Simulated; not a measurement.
## Run report: AlP, geometry relaxation

System: AlP (P6₃mc, 4 atoms in the cell).
Method: DFT, PBE, paw_fr, spin-orbit coupling.

The structure derives from a Materials Project entry. The run did not end well. Figures and captions count atoms from 1; the log counts them from 0 in places.

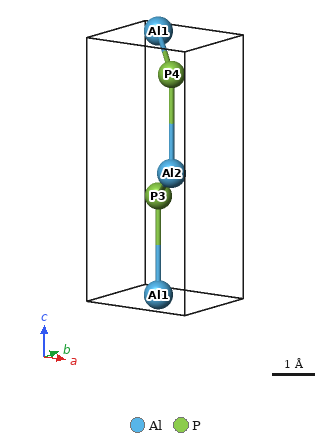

Figure 1. The starting structure (ball-and-stick view of the cell of the calculation, seen slightly off an axis; atoms are numbered from 1 in the order of the input). Near neighbours in the crystal (not all of them lie inside the picture): Al has 4 P at 2.35 to 2.41 Å; P has 4 Al at 2.35 to 2.41 Å.

What the run reported:

| quantity | value |
| --- | --- |
| outcome | stopped at the time limit |
| space group (tolerance 0.01 Å) | P6₃mc (186) |
| hardware | 1 thread of Intel Xeon @ 2.50GHz (Skylake/Cascade Lake), 64 GiB of memory available, shared host |
| wall time | 2.2 min |
| peak memory | 2.1 GiB |

What went wrong:

Settings chosen away from the usual ones: hamiltonian.pseudopotentials set to {"kind": "nc"}; crystal.symmetry set to {"detect": false}; hamiltonian.pseudopotentials set to {"kind": "paw_fr"} (from {"kind": "nc"}); magnetization set to {"noncollinear": true, "spin_orbit": true}. The run was cut off by its time limit, so the output is incomplete.

Input:
```yaml
crystal:
  lattice:
    - [3.8293080865, 0.0, 0.0]
    - [-1.9146540433, 3.3162780818, 0.0]
    - [0.0, 0.0, 6.4382700116]
  atoms:
    - { symbol: Al, position: [0.3333333333, 0.6666666667, 4.6839e-05] }
    - { symbol: Al, position: [0.6666666667, 0.3333333333, 0.500046839] }
    - { symbol: P, position: [0.3333333333, 0.6666666667, 0.374953161] }
    - { symbol: P, position: [0.6666666667, 0.3333333333, 0.874953161] }
  symmetry: { detect: false }
basis:
  ecutwfc: 420
kpoints:
  mp_grid: { grid: [12, 12, 4] }
hamiltonian:
  xc: pbe
  pseudopotentials: { kind: paw_fr }
scf:
  occupations: { method: gaussian, width: 0.02 }
output:
  forces: true
  eigenvalues: true
  stress: true
relax:
  adjacent_minimum: "off"
  f_tol: 0.008
  max_steps: 40
  cell: { stress_tol: 0.015, fix: [a, b, gamma] }
magnetization:
  noncollinear: true
  spin_orbit: true
```

Run as:
```bash
dft run input.yaml --threads 1 --pin off --max-ram 2560MiB --backend cpu --events-out ev --progress --plain --runs-dir out
```

Log:
```
the start keeps a symmetry that the run doesn't impose, so 4 atoms are moved at random by 1.00e-2 Å, to let the relaxation leave a saddle point. relax.escape_saddle: false keeps them in place
Engine: dft, x86_64-unknown-linux-gnu
Pseudopotentials: kind: paw_fr
Pseudopotential: Al, paw_fr, valence charge 3, recommended cutoff 420 eV (normal), Al.paw#standard-fr
Pseudopotential: P, paw_fr, valence charge 5, recommended cutoff 420 eV (normal), P.paw#standard-fr
Functional definition: PBE
  parameter kappa = 0.804
  parameter beta = 0.06672455060314922
  exchange = pbe_x(kappa = kappa, mu = beta*pi^2/3)
  correlation = pbe_c(beta = beta)
non-collinear run that drives no moment, with spin-orbit: no starting moment large enough to seed its density (crystal.atoms[].spin), no starting occupations that ask for one, no magnetisation constraint and no magnetic field, so the semilocal B_xc is pinned to zero
Crystal: 4 atoms, lattice volume = 81.760 Å³
Basis set: ecut = 420 eV, 1629 PW (Γ), exchange–correlation on 54×54×90 points (8 copies of the dense FFT grid, shifted against one another)
Bands: 24, of which v1, the nominal top of the filled ones, is band 16 counted from 1 (15 counted from 0)
Symmetry: 1 space group operations
k-points: 576
Projection manifold: j_resolved (fully-relativistic pseudo-atomic orbitals)
Non-local potential: Al, projectors of the file, l = 0: 2, l = 1: 4, l = 2: 2
Non-local potential: P, projectors of the file, l = 0: 2, l = 1: 4, l = 2: 4
PAW form: soft (Blöchl's): semilocal exchange-correlation on the pseudo side does not see the compensation charge
PAW one-centre angular grid: Al, 110 points (default); XC on 64 Gauss nodes
PAW one-centre angular grid: P, 110 points (default); XC on 64 Gauss nodes
Initial density: superposition of atomic densities (chi_scale 0.1, normalization cell, long waves kept (reshape's long-wave potential 0.00 eV rms))
Initial wavefunctions: pseudopotential atomic-orbital guess
Functional: x = pbe(κ = 0.804, μ = 0.2195149727645171), c = pbe(β = 0.06672455060314922)
SCF iter   1: F=—  HF=-2589.400208 eV  |F-HF|=—  |Δ(HF+E_count)|=         —  Δρ=4.47e-2  dr2=2.14e0  dr2_m=1.69e-11 (ungated)  ethr=3.10e-3  |M|=3.20e-7 ∫|m|=1.64e-5 μB  |m|>n=0.0e0 m-floor=0.0e0 τ_xc=0.0e0  β_m=0.30  ⟨swp⟩=8.8  Hψ=103690  notcnv=0  defer=2
preconditioner: auto → none  [insulator: Δε(μ)=2.494 eV  Ē_g=8.748 eV  σ=0.020 eV  W_gap=1.00  n_scr=10 (ndim 8)  ℏωp=16.4 eV  f_vac=0.000  D(μ)=0.00/eV (n_scr^D=0)  ε∞_Penn≈4.5]
SCF iter   2: F=—  HF=-2588.963858 eV  |F-HF|=—  |Δ(HF+E_count)|=   4.36e-1  Δρ=2.71e-2  dr2=5.95e-1  dr2_m=3.67e-12 (ungated)  ethr=3.10e-3  |M|=5.50e-8 ∫|m|=7.51e-6 μB  |m|>n=0.0e0 m-floor=0.0e0 τ_xc=0.0e0  β_m=0.46  ⟨swp⟩=2.4  Hψ=28820  notcnv=0  defer=1850
SCF iter   3: F=—  HF=-2588.852898 eV  |F-HF|=—  |Δ(HF+E_count)|=   1.11e-1  Δρ=7.83e-3  dr2=3.43e-2  dr2_m=8.02e-13 (ungated)  ethr=3.10e-3  |M|=2.10e-8 ∫|m|=5.57e-6 μB  |m|>n=0.0e0 m-floor=0.0e0 τ_xc=0.0e0  β_m=0.58  ⟨swp⟩=3.0  Hψ=23719  notcnv=0  defer=1850
SCF iter   4: F=—  HF=-2588.851055 eV  |F-HF|=—  |Δ(HF+E_count)|=   1.84e-3  Δρ=5.67e-4  dr2=2.63e-4  dr2_m=4.27e-12 (ungated)  ethr=2.14e-4  |M|=1.34e-8 ∫|m|=2.37e-6 μB  |m|>n=0.0e0 m-floor=0.0e0 τ_xc=0.0e0  β_m=0.65  ⟨swp⟩=2.5  Hψ=17728  notcnv=0  defer=1850
SCF iter   5: F=—  HF=-2588.851152 eV  |F-HF|=—  |Δ(HF+E_count)|=   9.76e-5  Δρ=2.50e-4  dr2=2.13e-4  dr2_m=3.17e-13 (ungated)  ethr=1.65e-6  |M|=1.47e-8 ∫|m|=6.53e-7 μB  |m|>n=0.0e0 m-floor=0.0e0 τ_xc=0.0e0  β_m=0.53  ⟨swp⟩=2.9  Hψ=26266  notcnv=0  defer=1850
```

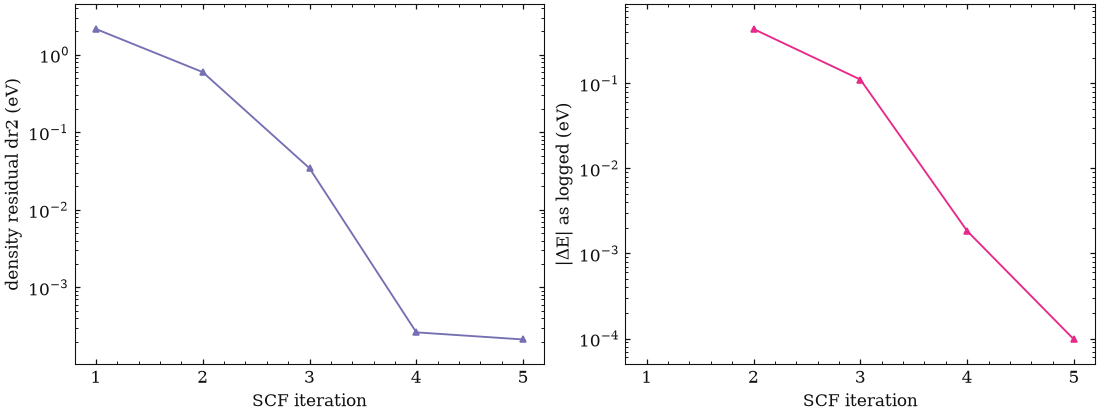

Figure 2. Convergence of the self-consistent field: density residual dr2 and size of the energy change against the SCF iteration. The run ended after 5 iterations.

```
Error: SIGTERM received: cancelled by the caller after 5 completed SCF iterations
```
